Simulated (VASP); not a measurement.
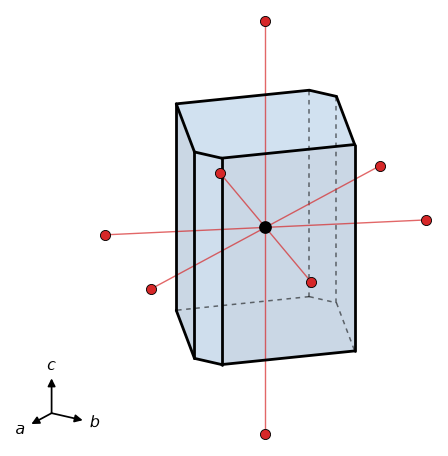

Crystal: TiSi, a cell listed in the Materials Project, as set up for an electronic-structure calculation. The Wigner–Seitz cell of the crystal's lattice, with lines to the lattice points that define its faces. Symmetry computed with spglib at a tolerance of 0.002 Å; standard conventional cell.

a = 3.632 Å, b = 4.235 Å, c = 3.804 Å, α = 90.00°, β = 90.00°, γ = 90.00°; space group Cmmm, No. 65.

**Which of Fedorov's five parallelohedra is it?**

A hexagonal prism: 8 faces (6 with 4 edges, 2 with 6 edges), 18 edges, 12 vertices. Its volume is that of the primitive cell, 29.3 Å³.

**Which lattice vectors do the faces bisect?**

```json
{"example": "1/2 a + 1/2 b", "length (Å)": "2.79", "faces": "4", "edges of each": "4", "area (Å²)": "9.1"}
{"example": "a", "length (Å)": "3.63", "faces": "2", "edges of each": "4", "area (Å²)": "2.1"}
{"example": "c", "length (Å)": "3.80", "faces": "2", "edges of each": "6", "area (Å²)": "7.7"}
```

The PBE single point behind this (2 atoms in its input) took 17 s of wall time on one MPI rank of Intel Xeon 6975P-C (Granite Rapids). Launch command: `mpirun -np 1 vasp_std > vasp.out`. The host was shared with other jobs, which can slow a run.
